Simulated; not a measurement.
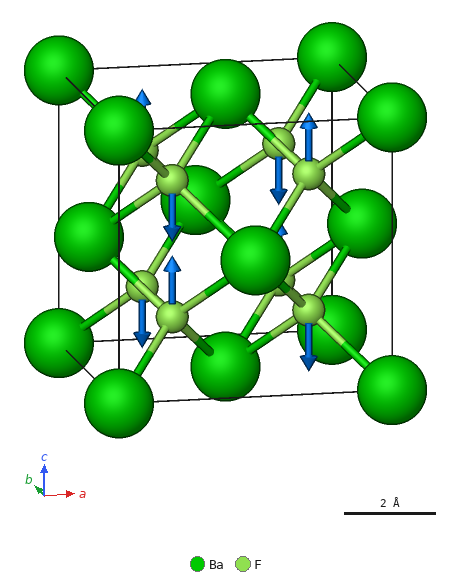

One vibrational mode of solid BaF2 relaxed at 1 GPa at the zone centre. The blue arrows are the displacements of the atoms (eigenvector over the root of the mass), of arbitrary overall length and sign. The picture is a ball-and-stick view of the conventional cell (4 times the calculation's cell), seen slightly off an axis. Lengths and directions refer to the drawn axes.

Method: DFT PBE, scalar-relativistic, plane waves, PAW. Set-up: plane-wave cutoff 420 eV; k-point mesh 6 × 6 × 6; occupations fixed; target pressure 1 GPa; no spin polarisation.

Frequencies are those without the non-analytic (LO–TO) term.

What mode is this, and where does it lie in the spectrum?

This is the T₂g mode (triply degenerate; one member of the set is drawn) at 236 cm⁻¹, the highest optical level, Raman-active by symmetry. The Ba atoms stay at rest; atoms of one kind move against one another, with no net shift of their sublattice.

Timing: the PBE phonon run behind this took 39 s of wall time on one thread of Arm Neoverse N1, with a peak memory of 0.53 GiB. The host was shared, so the time is rough. The program was a development build.
